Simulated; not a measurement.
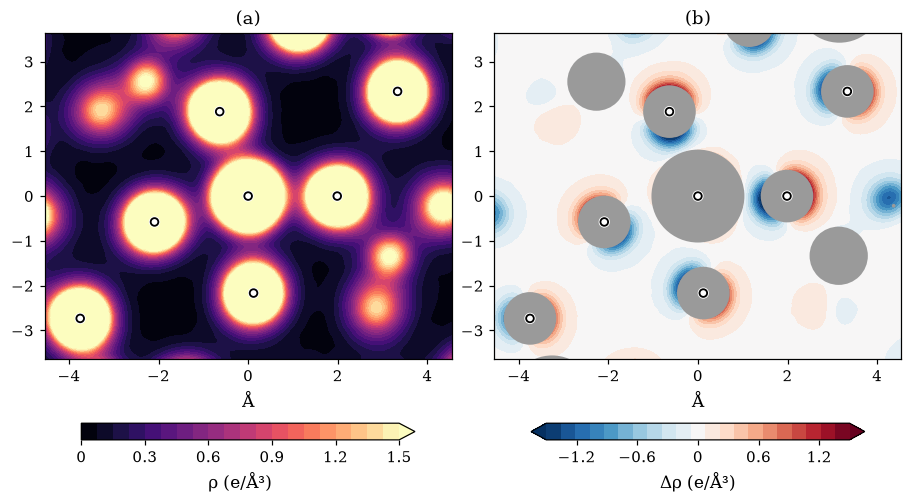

A point defect in TiO2, in a 48-site supercell (relaxed): (a) valence pseudo-density and (b) its difference from the perfect crystal, on a plane through the defect site (centre) and two of its neighbours; periodic copies of the defect may show near the edges. Circles mark nuclei; grey discs cover the cores in (b).

Host space group Pbcn; k mesh 2×2×2, Gaussian smearing of 0.05 eV; spin-polarised. Periodic copies of the defect are only 8.7 Å apart, so its states may overlap. The defect started at one place with small seeded moments; other sites and spin states weren't tried.

All numbers below come from DFT PBE, scalar-relativistic, plane waves, PAW.

### Which defect is it: interstitial Li, an oxygen vacancy or Zr on a titanium site?

Zr on a titanium site: the site holds an atom whose density differs from that of its host twins. Counted by group, the number of valence electrons is unchanged (the map also holds any semicore shells that the PAW files keep).

Run times: 99 s (neutral defect) and 3.3 s (perfect supercell), on 4 threads of AMD EPYC 9R45 96-Core Processor (Zen 5) (shared host).
